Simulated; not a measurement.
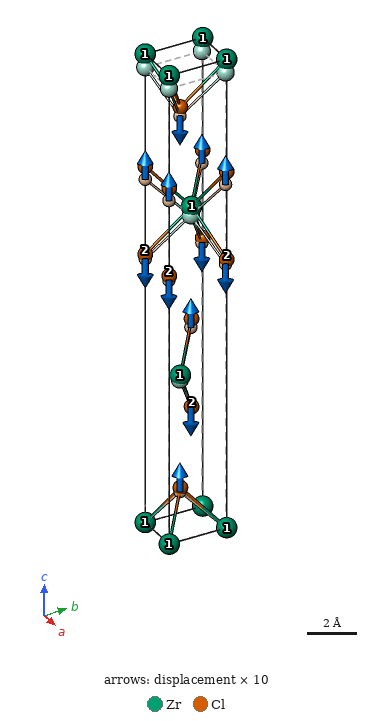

A symmetric starting cell of ZrCl2, drawn pale, and a changed version of it, drawn solid. The blue arrows show how the atoms are displaced (without the part that the change of the cell carries along), magnified 10 times. Besides, the cell is strained by +2.9 % along c and +1.4 % across it (volume +5.9 %). A ball-and-stick model of the conventional cell (3 times the calculation's cell), seen slightly off an axis. Lengths and directions refer to the drawn axes.

Theory: DFT PBE, scalar-relativistic, plane waves, PAW. Set-up: plane-wave cutoff 420 eV; k-point mesh 9 × 9 × 9; occupations gaussian; smearing width 0.02 eV; no spin polarisation.

How are the atoms displaced, and what does the calculation give?

Answer. The Cl atoms are displaced by 0.13 Å relative to the cell. No relaxation follows. The starting cell wasn't computed here and needn't be at equilibrium, so the pressure needn't be due to the change alone. The pressure is −5.6 GPa (not all of it need come from the change, since the unchanged cell can be under pressure at this level too). The principal stresses (compression positive) are −8.7 GPa along c and −4.0 GPa across it. The largest force is 1.4 eV/Å, on a Cl atom. The forces point straight back along the displacements (cosine −1.00). Near-neighbour distances before and after: Cl–Zr 2.586 → 2.721 to 2.728 Å. The space group stays R3m (No. 160).

The PBE single point behind this (3 atoms in its input) took 7.2 s of wall time on one thread (processor not recorded). Launch command: `dft run input.yaml --threads 1 --pin off --max-ram 1331MiB --backend cpu --events-out ev --progress --plain --runs-dir out`. The program was a development build.
